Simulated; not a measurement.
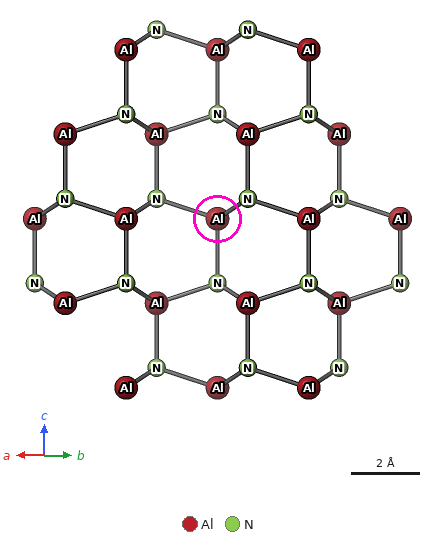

Perfect AlN. Style: ball-and-stick. Shown: the atoms within 6.0 Å of one point, in a slice 5.0 Å thick across the line of sight, along [110].

All numbers below come from DFT PBE, scalar-relativistic, plane waves, PAW. Settings: plane-wave cutoff 420 eV; k-point mesh 2 × 2 × 2; occupations gaussian; smearing width 0.01 eV; mesh shifted by (0.5, 0.5, 0.5); collinear spin. The cell is small and the k-mesh coarse, so the numbers are rough. A uniform background neutralises the charged cell. The axes drawn are those of the host's conventional cell.

An aluminium atom is replaced by boron at the ringed place, in charge state +1. The supercell has 48 sites, and the atoms are relaxed at the host's cell.

Predict the relaxed surroundings of the defect.

In the host the Al atom has 4 N at 1.90 to 1.91 Å; the B atom ends with 4 N at 1.67 to 1.70 Å. Of the host's atoms, a nitrogen atom moves furthest from its site, by 0.24 Å.

The relaxed defect, seen from the same direction:

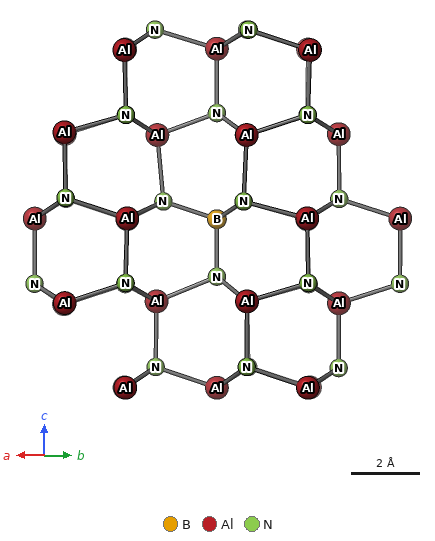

Wall-clock times with 48 atoms in the input, where recorded: PBE single point, 3.9 s; PBE relaxation, 97 s. They ran on 4 threads of Arm Neoverse V2. The times give a sense of scale, and aren't a controlled comparison. The machines were shared, and the program was a development build.
